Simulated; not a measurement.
Consider LaSiRu.

Input

```
crystal:
  lattice:
    - [0.0, 8.5071056942, 0.0]
    - [-8.5071056942, 0.0, 0.0]
    - [4.2535528471, -4.2535528471, 7.1764337495]
  atoms:
    - { symbol: La, position: [0.8421022291, 0.5921022291, 0.6842044583] }
    - { symbol: La, position: [0.3421022291, 0.5921022291, 0.6842044583] }
    - { symbol: La, position: [0.8421022291, 0.0921022291, 0.6842044583] }
    - { symbol: La, position: [0.3421022291, 0.0921022291, 0.6842044583] }
    - { symbol: La, position: [0.4078977709, 0.1578977709, 0.3157955417] }
    - { symbol: La, position: [0.9078977709, 0.1578977709, 0.3157955417] }
    - { symbol: La, position: [0.4078977709, 0.6578977709, 0.3157955417] }
    - { symbol: La, position: [0.9078977709, 0.6578977709, 0.3157955417] }
    - { symbol: Si, position: [0.5829592214, 0.3329592214, 0.1659184428] }
    - { symbol: Si, position: [0.0829592214, 0.3329592214, 0.1659184428] }
    - { symbol: Si, position: [0.5829592214, 0.8329592214, 0.1659184428] }
    - { symbol: Si, position: [0.0829592214, 0.8329592214, 0.1659184428] }
    - { symbol: Si, position: [0.6670407786, 0.9170407786, 0.8340815572] }
    - { symbol: Si, position: [0.1670407786, 0.9170407786, 0.8340815572] }
    - { symbol: Si, position: [0.6670407786, 0.4170407786, 0.8340815572] }
    - { symbol: Si, position: [0.1670407786, 0.4170407786, 0.8340815572] }
    - { symbol: Ru, position: [0.5, 0.5, 0.0] }
    - { symbol: Ru, position: [0.0, 0.5, 0.0] }
    - { symbol: Ru, position: [0.5, 0.0, 0.0] }
    - { symbol: Ru, position: [0.0, 0.0, 0.0] }
    - { symbol: Ru, position: [0.25, 0.25, 0.0] }
    - { symbol: Ru, position: [0.75, 0.25, 0.0] }
    - { symbol: Ru, position: [0.25, 0.75, 0.0] }
    - { symbol: Ru, position: [0.75, 0.75, 0.0] }
basis:
  ecutwfc: 420
  xc_grid: 2
kpoints:
  mp_grid: { grid: [3, 3, 3], shift: [0.0, 0.0, 0.0] }
hamiltonian:
  xc: pbe
scf:
  occupations: { method: gaussian, width: 0.05 }
output:
  forces: true
  stress: true
  eigenvalues: true
  write_density: true
  write_potential: true
  elf: true
  volumetric_format: npy
```

Command:

```sh
dft run input.yaml --threads 8 --pin off --max-ram 14336MiB --backend cpu --events-out ev --progress --plain --runs-dir out
```

Space group P4/nmm; computed without spin polarisation.

The calculation used DFT PBE, scalar-relativistic, plane waves, PAW.

Q: What can the converged valence pseudo-density and electron localisation function tell about the bonding?

A: Si–Ru (2.44 Å): the density is about 0.52 e/Å³ at the midpoint; the ELF peaks at about 0.65 in the valence shell of Si, 0.9 Å from its nucleus, and is about 0.40 at the midpoint.
La–Si (3.19 Å): ρ is about 0.17 e/Å³ halfway; the ELF peaks at about 0.65 in the valence shell of Si, 1.0 Å from its nucleus, and drops to about 0.10 between the two atoms.

Q: Does the calculation make it a metal, or give it a gap?

A: It has no gap at the Fermi level in this calculation.

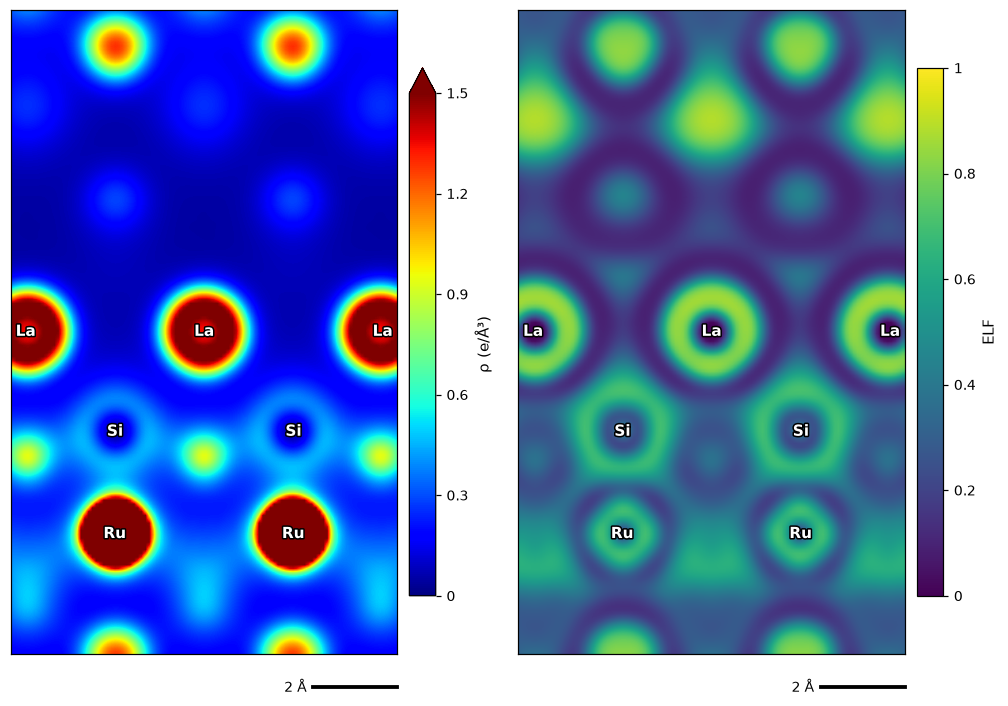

Computed valence pseudo-density and electron localisation function on the (101) plane of the calculation cell, in this order. Atoms just off the plane (La, 0.8 Å away, Si, 0.9 Å away and Ru, 0.9 Å away) can leave unmarked features too.

In a PAW calculation such maps are meaningful between the atoms, not at the nuclei.

The PBE single point behind this (24 atoms in its input) needed 6.5 s of wall time on 8 threads of Arm Neoverse V1, with a peak memory of 2.6 GiB. The host was shared, and the program was a development build.
